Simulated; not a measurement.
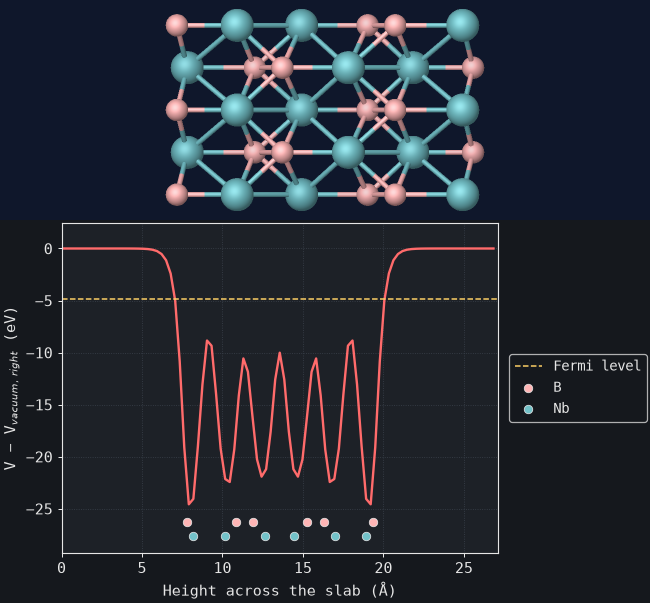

Plane-averaged electrostatic potential energy of an electron across the slab; circles at the bottom mark the heights of the atoms (positions after relaxation). The structure is drawn too.

Calculation on a (010) slab cut from NbB (Cmcm), ended by B planes, 12 atoms in the cell.

Computed with an electronic-structure code: DFT PBE, scalar-relativistic, plane waves, PAW, no spin polarisation, 11×11×1 k mesh, 420 eV cutoff, Gaussian smearing of 0.1 eV.

**What is the work function?**

The work function is 4.87 eV, the same on both faces. The two vacuum levels agree, so the slab has no net dipole along its normal.

**How thick are slab and vacuum?**

The outermost atoms are 11.6 Å apart, which leaves 15.6 Å of vacuum in a cell 27.1 Å high.

Time and hardware: the PBE relaxation behind this (12 atoms in its input) took 2.9 min on one thread (processor not recorded). The program was a development build.
